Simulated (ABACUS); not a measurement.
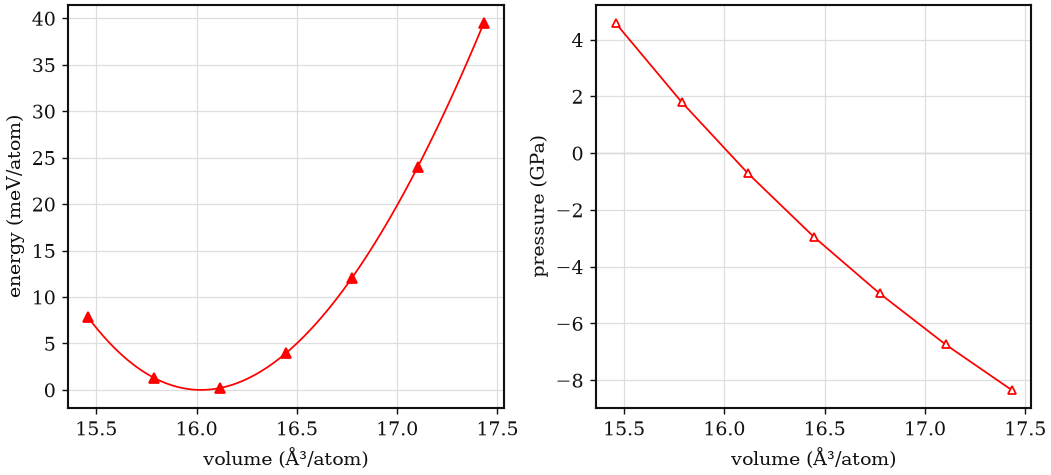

How it was computed, with ABACUS 3.10.1: DFT in plane waves or numerical atomic orbitals with pseudopotentials, collinear spins; energies at scaled volumes of the given cell, shape and fractions fixed, counted from the fit's minimum, third-order Birch-Murnaghan fit. Level: PBEsol, collinear spin.

```json
{"setting": "k mesh", "value": "8×7×4"}
{"setting": "occupations", "value": "Fermi–Dirac"}
{"setting": "smearing width", "value": "0.05 eV"}
{"setting": "potentials", "value": "PseudoDojo NC SR 0.4.1 PBEsol standard"}
{"setting": "wave cutoff", "value": "1143 eV"}
{"setting": "density cutoff", "value": "4572 eV"}
{"setting": "program settings", "value": "basis pw"}
```

Starting cell:
```xyz
6
Lattice="3.3000 0.0000 0.0000 0.0000 3.7800 0.0000 0.0000 0.0000 7.9100" Properties=species:S:1:pos:R:3 pbc="T T T"
V     1.6500    0.0000    7.0019
V     0.0000    1.8900    0.9081
Cl    0.0000    0.0000    5.3163
Cl    1.6500    1.8900    2.5937
O     0.0000    0.0000    0.3623
O     1.6500    1.8900    7.5477
```

**Figure.** Energy and pressure against volume for VClO, space group Pmmn (No. 59).

A third-order Birch–Murnaghan fit gives V0 = 16.02 Å³/atom, B0 = 119 GPa and B′ = 4.4. The energy is 7.85 meV/atom at volume 15.46 Å³/atom and 39.48 meV/atom at 17.43 Å³/atom; the lowest computed point is at volume 16.12 Å³/atom (0.20 meV/atom), in a single well. The pressure falls from 4.58 GPa at volume 15.46 Å³/atom to −8.34 GPa at 17.43 Å³/atom, and changes sign near 16.02 Å³/atom.

Note: the atomic fractions, and in a volume scan the shape, are frozen while scaling, which makes layered, chain and framework solids too stiff.

Input of the run:
```
INPUT_PARAMETERS
suffix              VClO
calculation         scf
basis_type          pw
pseudo_dir          ./
symmetry            1
dft_functional      pbesol
ecutwfc             84
pseudo_rcut         7
nspin               2
nbands              34
ks_solver           dav
smearing_method     fd
smearing_sigma      0.00367493
scf_thr             1e-08
scf_nmax            100
mixing_type         broyden
mixing_beta         0.4
cal_force           1
cal_stress          1
kpar                4
```

Launched with:
```bash
OMP_NUM_THREADS=1 mpirun -np 4 abacus > log
```

Time and hardware: 8 timed runs behind this (PBEsol equation of state; inputs of 6 atoms) needed 2.1 to 16 min of wall time each (median 2.4 min), on 4 MPI ranks of Intel Xeon 6975P-C (Granite Rapids). The hosts were shared, so the times are rough.
